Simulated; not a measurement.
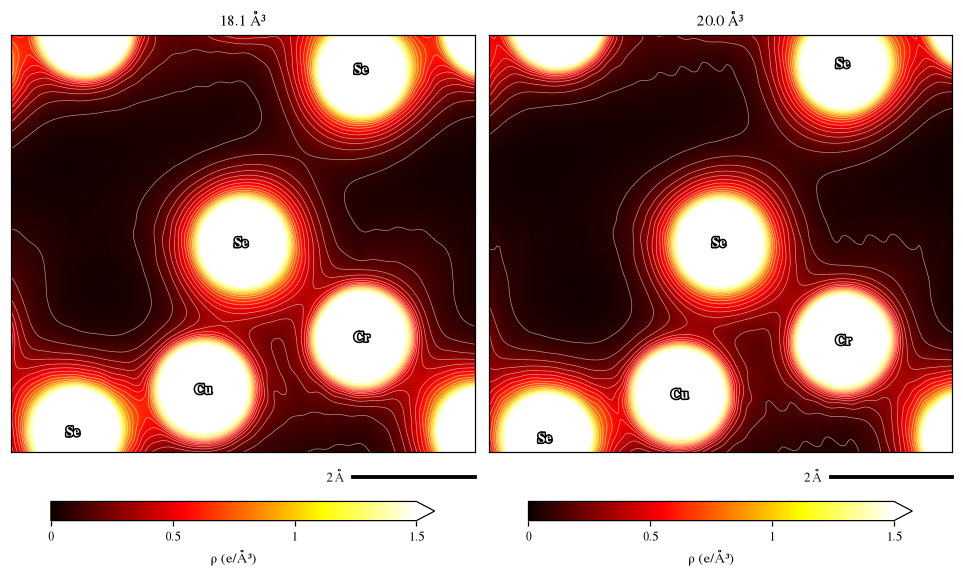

CrCuSe$_{2}$. The valence pseudo-density of cells scaled evenly to different volumes (given per atom above each panel), on the (101̄) plane of each (indices in the axes of the cell below), at one length scale and on one colour scale.

Spin-polarised.

The calculation used Kohn-Sham DFT of a periodic cell, PBEsol, built-in PAW.

In a PAW calculation such maps are meaningful between the atoms, not at the nuclei.

The largest cell:

```
CELL_PARAMETERS angstrom
3.74810 0.00000 0.00000
-1.87405 1.08198 6.58330
1.87405 -3.24595 0.00000
ATOMIC_POSITIONS crystal
Se 0.26100 0.78300 0.26100
Se 0.73900 0.21700 0.73900
Cu 0.85600 0.56800 0.85600
Cr 0.00000 0.00000 0.00000
```

| volume (Å³/atom) | Cu–Se contact in the plane (Å) | ρ at its midpoint (e/Å³) | pressure (GPa) | largest moment (μB) | 
| --- | --- | --- | --- | --- |
| 18.13 | 2.236 | 0.650 | 0.8 | 2.73 | 
| 19.65 | 2.296 | ? | ? | ? | 
| 20.02 | 2.311 | 0.568 | −6.7 | 2.90 | 

Estimate the missing row, and compare with the calculation.

Over the known rows ln ρ falls by 1.80 per Å of Cu–Se distance (the line through the two), which gives 0.584 e/Å³ at 2.296 Å; the calculation gives 0.582 e/Å³. For the pressure, a straight line in volume between the neighbouring rows gives −5.2 GPa; the calculation gives −5.5. For the largest moment, a straight line in volume between the neighbouring rows gives 2.87 μB; the calculation gives 2.87.

Cost: 3 timed runs behind this (PBEsol single point; inputs of 4 atoms) took 75 to 78 s of wall time each, on 2 threads of AMD EPYC 7R43 (Zen 3). Launch command: `dft run input.yaml --threads 2 --pin off --max-ram 5632MiB --backend cpu --events-out ev --progress --plain --runs-dir out`. The hosts were shared, so the times are rough. The program was a development build.
